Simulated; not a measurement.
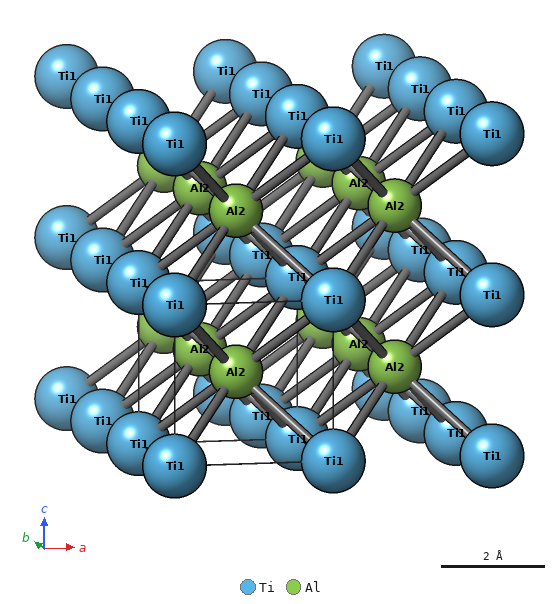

The starting point is a symmetric starting cell of TiAl. A ball-and-stick model of the cell of the calculation, repeated 2 × 3 × 2 with one cell outlined, seen slightly off an axis.

All numbers below come from DFT PBE, scalar-relativistic, plane waves, PAW. Settings: plane-wave cutoff 420 eV; k-point mesh 14 × 14 × 14; occupations gaussian; smearing width 0.1 eV; no spin polarisation.

The variant: All lengths are scaled by +0.6 % (volume +1.8 %), the atoms keeping their fractional coordinates. No relaxation follows. The starting cell wasn't computed here and needn't be at equilibrium, so the pressure needn't be due to the change alone.

Question: What does the calculation give for the changed structure?

Answer: Some distances before and after: Al–Ti 2.753 → 2.769 Å. The space group stays Pm-3m (No. 221). The pressure is −1.2 GPa (not all of it need come from the change, since the unchanged cell can be under pressure at this level too). All forces vanish by symmetry.

Cost: the PBE single point behind this (2 atoms in its input) needed 6.6 s on one thread (processor not recorded). Launch command: `dft run input.yaml --threads 1 --pin off --max-ram 1331MiB --backend cpu --events-out ev --progress --plain --runs-dir out`. The program was a development build.
